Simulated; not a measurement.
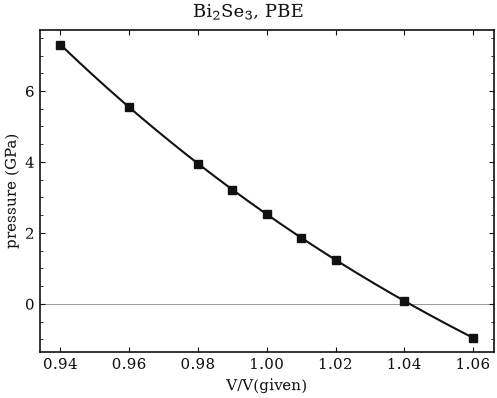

Plotted: pressure against V/V(given) for Bi₂Se₃, space group R-3m (No. 166).

Starting cell:
```
Bi Se
1.0
     2.07150    1.19598    9.54533
    -2.07150    1.19598    9.54533
     0.00000   -2.39196    9.54533
Bi Se
2 3
Direct
  0.40080 0.40080 0.40080
  0.59920 0.59920 0.59920
  0.00000 0.00000 0.00000
  0.21170 0.21170 0.21170
  0.78830 0.78830 0.78830
```

Method: periodic Kohn-Sham DFT of a crystal at fixed atoms, scaled to the stated factor times the given cell; pressure positive in compression. Level: PBE, no spin-orbit coupling.

```json
{"setting": "method", "value": "frozen-core PAW"}
{"setting": "relativity", "value": "scalar"}
{"setting": "k mesh", "value": "6×6×6"}
{"setting": "occupations", "value": "Fermi–Dirac"}
{"setting": "smearing width", "value": "0.03 eV"}
{"setting": "wave cutoff", "value": "420 eV"}
{"setting": "PAW set", "value": "soft_2"}
```

V(given) is 28.38 Å³/atom.

From this curve and the settings, what does the calculation give for the largest field gradient Vzz at the same points?

The largest field gradient Vzz falls from 7.684 1e21 V/m² at V/V(given) 0.94 to 7.568 1e21 V/m² at 1.06.

```tsv
V/V(given)	largest field gradient Vzz (1e21 V/m²)
0.94	7.684
0.96	7.664
0.98	7.644
0.99	7.641
1.00	7.639
1.01	7.629
1.02	7.616
1.04	7.585
1.06	7.568
```

Caveats: field gradient without spin-orbit coupling on heavy atoms; no spin-orbit coupling on heavy atoms; small gap, it may come from the mesh; the atomic fractions, and in a volume scan the shape, are frozen while scaling, which makes layered, chain and framework solids too stiff.

Cost: 9 timed runs behind this (inputs of 5 atoms) needed 4.5 to 39 s of wall time each (median 6.8 s), on 2 threads of various Arm Neoverse and Intel Xeon processors. Launch command: `dft run input.yaml --threads 2 --pin off --max-ram 6144MiB --backend cpu --events-out ev --progress --plain --runs-dir out`. The hosts were shared, so the times are rough. The program was a development build.
